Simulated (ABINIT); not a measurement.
The ABINIT input:

```
ndtset 2

pp_dirpath "./"
pseudos "Zr.GGA_PBE-JTH.xml, O.GGA_PBE-JTH.xml"

acell 3*1.0 Angstrom
rprim
     0.0000000000     2.5450727058     2.5450727058
     2.5450727058     0.0000000000     2.5450727058
     2.5450727058     2.5450727058     0.0000000000
ntypat 2
znucl 40 8
natom 3
typat 1 2 2
xred
     0.0000000000     0.0000000000     0.0000000000
     0.7500000000     0.7500000000     0.7500000000
     0.2500000000     0.2500000000     0.2500000000

ecut 23.0
pawecutdg 45.0
pawxcdev 0

ixc 11

occopt 3
tsmear 0.00183747

nstep 100

iomode 3
prtwf 0
prteig 0
prtebands 0
enunit 1
prtden1 1

kptopt1 1
ngkpt1 9 9 9
nshiftk1 1
shiftk1 0.0 0.0 0.0
nband1 16
tolvrs1 1.0e-9

iscf2 -2
getden2 1
nband2 22
nbdbuf2 4
tolwfr2 1.0e-11
kptopt2 -9
ndivsm2 6
prteig2 1
prtvol2 -3
kptbounds2
     0.0000000000     0.0000000000     0.0000000000
     0.5000000000     0.0000000000     0.5000000000
     0.5000000000     0.2500000000     0.7500000000
     0.3750000000     0.3750000000     0.7500000000
     0.0000000000     0.0000000000     0.0000000000
     0.5000000000     0.5000000000     0.5000000000
     0.6250000000     0.2500000000     0.6250000000
     0.5000000000     0.2500000000     0.7500000000
     0.5000000000     0.5000000000     0.5000000000
     0.3750000000     0.3750000000     0.7500000000
```

System: fluorite-type ZrO2, space group Fm-3m, 3 atoms in the primitive cell.

ABINIT; PBE, JTH PAW PBE v2.0, no spin polarisation, no spin-orbit coupling, 9×9×9 k mesh, 626 eV cutoff, Fermi-Dirac smearing of 0.05 eV.

What will the band structure look like? The path is Γ–X–W–K–Γ–L–U–W–L–K.

A wide-gap semiconductor or insulator. The gap along this path is 3.35 eV and indirect, from the valence-band top at X to the conduction-band bottom at Γ; the smallest direct gap is 3.80 eV, at X. The top valence level at X is a single band, not degenerate (spin aside). The top valence band spans 1.6 eV and the lowest conduction band 1.1 eV. The direct gaps are 4.36 eV at U, 4.36 eV at K and 3.80 eV at X.

LDA, GGA and most meta-GGA functionals understate gaps. The cell is at 3 GPa in this functional. The usual form of ZrO2 is monoclinic (baddeleyite).

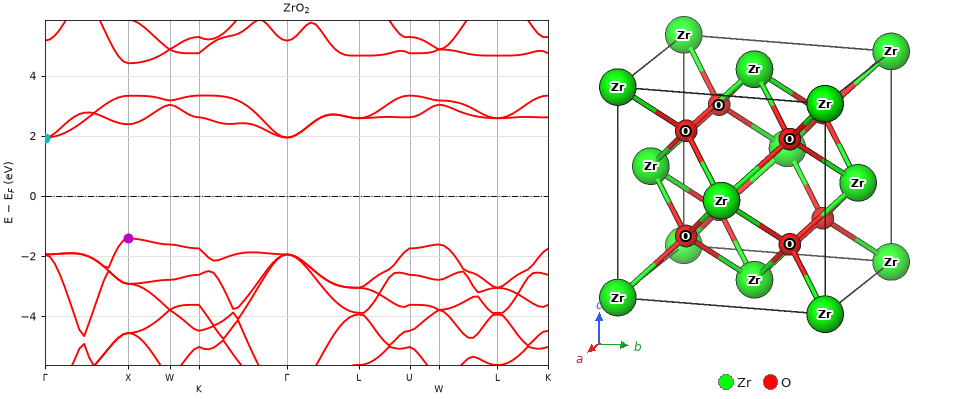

Band structure, beside the structure. Energies are counted from the Fermi level. The path runs straight from each named point to the next.

The PBE band structure behind this (3 atoms in its input) took 51 s on one thread of Arm Neoverse V2. Launch command: `abinit run.abi > log 2>&1`. The host was shared with other jobs.
